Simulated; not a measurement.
Consider Zr2AlC.

Input file:

```
crystal:
  lattice:
    - [3.319403802, 0.0, 0.0]
    - [-1.659701901, 2.874688018, 0.0]
    - [0.0, 0.0, 14.58195783]
  atoms:
    - { symbol: Zr, position: [0.33333333, 0.66666667, 0.08675601] }
    - { symbol: Zr, position: [0.66666667, 0.33333333, 0.58675601] }
    - { symbol: Zr, position: [0.66666667, 0.33333333, 0.91324399] }
    - { symbol: Zr, position: [0.33333333, 0.66666667, 0.41324399] }
    - { symbol: Al, position: [0.33333333, 0.66666667, 0.75] }
    - { symbol: Al, position: [0.66666667, 0.33333333, 0.25] }
    - { symbol: C, position: [0.0, 0.0, 0.0] }
    - { symbol: C, position: [0.0, 0.0, 0.5] }
basis:
  ecutwfc: 500
kpoints:
  mp_grid: { grid: [12, 12, 4] }
hamiltonian:
  xc: r2scan
scf:
  occupations: { method: gaussian, width: 0.1 }
output:
  forces: true
  stress: true
  eigenvalues: true
  write_density: true
  write_potential: true
  elf: true
  volumetric_format: npy
relax:
  adjacent_minimum: "off"
  f_tol: 0.01
  max_steps: 40
```

Command:

```sh
dft run input.yaml --threads 2 --pin off --max-ram 5120MiB --backend cpu --events-out ev --progress --plain --runs-dir out
```

Below, planes, directions and counts refer to the conventional cell (a = 3.32 Å, b = 3.32 Å, c = 14.58 Å, α = 90.00°, β = 90.00°, γ = 120.00°).

Space group P6₃/mmc; a cell that goes back to a database of computed crystals (as listed there, or changed since), not necessarily the ambient phase.

All numbers below come from DFT r2SCAN, scalar-relativistic, plane waves, PAW.

What can the converged valence pseudo-density and electron localisation function tell about the bonding?

Answer. Zr–C (2.30 Å): ρ is about 0.5 e/Å³ halfway; the ELF peaks at about 0.80 in the valence shell of C, 0.7 Å from its nucleus, and is about 0.25 at the midpoint; no shared electron pair shows on this line.
Zr–Al (3.06 Å): ρ is about 0.18 e/Å³ halfway; the ELF peaks at about 0.80 in the valence shell of Al, 1.1 Å from its nucleus, and drops to about 0.15 between the two atoms.
Zr–Zr (3.17 Å): the density is about 0.19 e/Å³ at the midpoint; the ELF is about 0.15 at the midpoint: no localised pair shows between them.

Metal or insulator at this level of theory?

Answer. It is metallic or semimetallic at this level of theory: no gap opens.

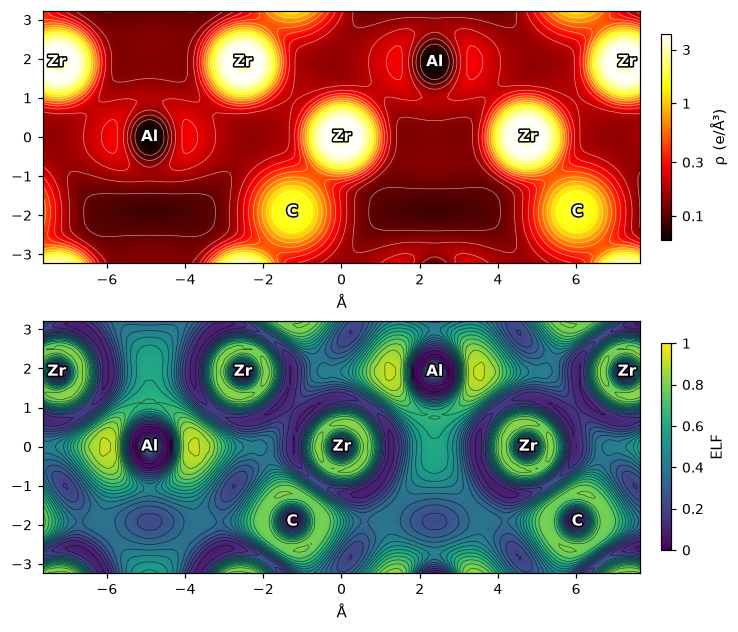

Computed valence pseudo-density and electron localisation function on the (110) plane of the conventional cell, in this order. 

Timing: the r2SCAN relaxation behind this (8 atoms in its input) took 95 s of wall time on 2 threads of Intel Xeon Platinum 8259CL (Skylake/Cascade Lake), with a peak memory of 1.1 GiB. The host was shared, and the program was a development build.
